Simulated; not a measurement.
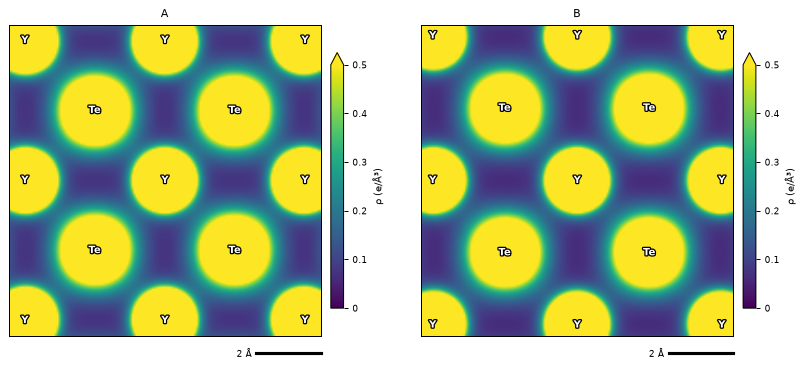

YTe. The valence electron density of two cells that differ in size, on the (110) plane of each (indices in the axes of the calculation cell), at one length scale and on one colour scale; one has 29.3 and the other 32.3 Å³ an atom.

Level of theory: DFT PBE, scalar-relativistic, plane waves, PAW.

Core electrons are frozen (PAW), and the valence fields are smoothed inside the atomic spheres.

The larger cell:

```
Y Te
1.0
     0.00000    3.18347    3.18347
     3.18347    0.00000    3.18347
     3.18347    3.18347    0.00000
Y Te
1 1
Cartesian
  3.1835 3.1835 3.1835
  0.0000 0.0000 0.0000
```

The smaller cell: a = 4.361 Å, b = 4.361 Å, c = 4.361 Å, α = 60.00°, β = 60.00°, γ = 60.00°.

### Which panel shows the smaller cell, and what does the compression change?

Panel A is the smaller cell, by 9 % in volume. From the larger cell to the smaller, Y–Te goes from 3.18 to 3.08 Å, and the density at its midpoint from 0.19 to 0.22 e/Å³; the pressure goes from −4.8 to 0.0 GPa.

Wall time of the runs with 2 atoms in the input: PBE single point, 8.2 s on one thread (processor not recorded); PBE cell relaxation, 20 s on one thread of Arm Neoverse V2. Each time covers all that its run computed. Some hosts were shared, and the program was a development build.
